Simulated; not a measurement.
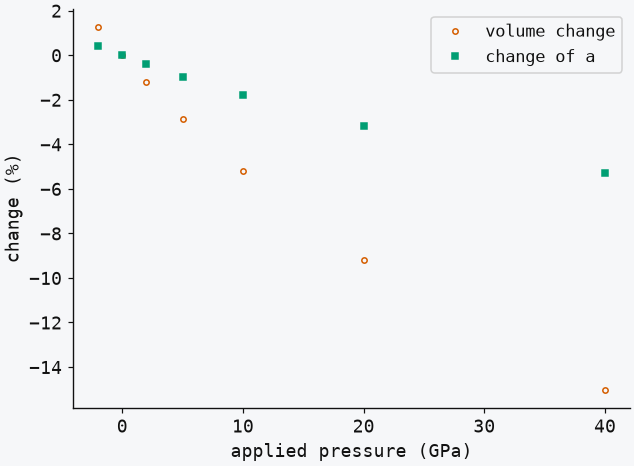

Plotted: volume change and change of a against applied pressure for Cu, space group Fm-3m (No. 225).

Cell as given: a = 2.529 Å, b = 2.529 Å, c = 2.529 Å, α = 60.00°, β = 60.00°, γ = 60.00°; 1 atom.

How it was computed, with an electronic-structure code: volume, enthalpy and cell of a crystal along a series of hydrostatic pressures at zero temperature, keeping its symmetry; changes are against the given cell; the k mesh follows the cell and the gap; plane waves with PAW datasets, Γ-centred k mesh. Level: r2SCAN, no spin polarisation.

```tsv
setting	value
wave cutoff	500 eV
occupations	Gaussian
k mesh at zero pressure	20×20×20
smearing width at zero pressure	0.1 eV
```

The change of b equals the change of a; the change of c equals the change of a.

Read off the course of the volume change.

Answer. It falls from 1.28 % at applied pressure −2 GPa to −15.02 % at 40 GPa.

What does the change of a do across the range?

Answer. It falls from 0.42 % at applied pressure −2 GPa to −5.28 % at 40 GPa.

The computed values:

| applied pressure (GPa) | volume change (%) | change of a (%) |
| --- | --- | --- |
| −2 | 1.28 | 0.42 |
| 0 | 0.00 | 0.00 |
| 2 | −1.19 | −0.40 |
| 5 | −2.85 | −0.96 |
| 10 | −5.22 | −1.77 |
| 20 | −9.18 | −3.16 |
| 40 | −15.02 | −5.28 |

Run times: 7 timed runs behind this needed 12 to 23 s of wall time each (median 17 s), on one thread of Arm Neoverse V1 or Intel Xeon Platinum 8375C (Ice Lake). Among them: r2SCAN cell relaxation, 23 s. Launch command: `dft run input.yaml --threads 1 --pin off --max-ram 2560MiB --backend cpu --events-out ev --progress --plain --runs-dir out`. The hosts were shared, and the program was a development build.
